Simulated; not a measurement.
System: AlAu.

Input file:

```
crystal:
  lattice:
    - [3.1581287985, 0.0, 0.0]
    - [0.0, 3.1581287985, 0.0]
    - [0.0, 0.0, 3.1581287985]
  atoms:
    - { symbol: Au, position: [0.5, 0.5, 0.5] }
    - { symbol: Al, position: [0.0, 0.0, 0.0] }
hamiltonian:
  xc: hse06
  pseudopotentials: { kind: paw }
kpoints:
  mp_grid: { grid: [6, 6, 6] }
scf:
  occupations: { method: fermi_dirac, width: 0.05 }
output:
  forces: true
  stress: true
  eigenvalues: true
  write_density: true
  write_potential: true
  elf: true
  volumetric_format: npy
```

Below, planes, directions and counts refer to the conventional cell (a = 3.16 Å, b = 3.16 Å, c = 3.16 Å, α = 90.00°, β = 90.00°, γ = 90.00°).

Space group Pm-3m; a cell that goes back to a database of computed crystals (as listed there, or changed since), not necessarily the ambient phase; computed pressure about 5 GPa in this cell.

Method: Kohn-Sham DFT of a periodic cell, HSE06, built-in PAW.

**What will maps of the valence pseudo-density and electron localisation function show?**

Al–Au (2.74 Å): ρ is about 0.31 e/Å³ halfway; the ELF is about 0.40 at the midpoint.

**Does the calculation give a band gap?**

It is gapless in this calculation (a metal or semimetal).

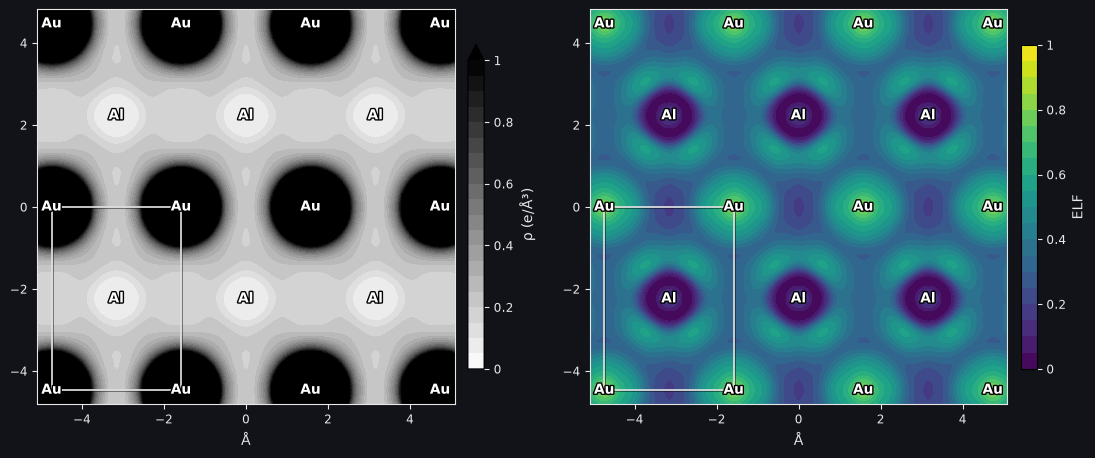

Computed valence pseudo-density and electron localisation function on the (011̄) plane of the conventional cell, in this order. 

In a PAW calculation such maps are meaningful between the atoms, not at the nuclei.

Cost: a run of the HSE06 single point behind this (2 atoms in its input) took 12 s on one NVIDIA H100 GPU, with 2 threads of AMD EPYC 7R13 (Zen 3). The host was shared with other jobs. The program was a development build.
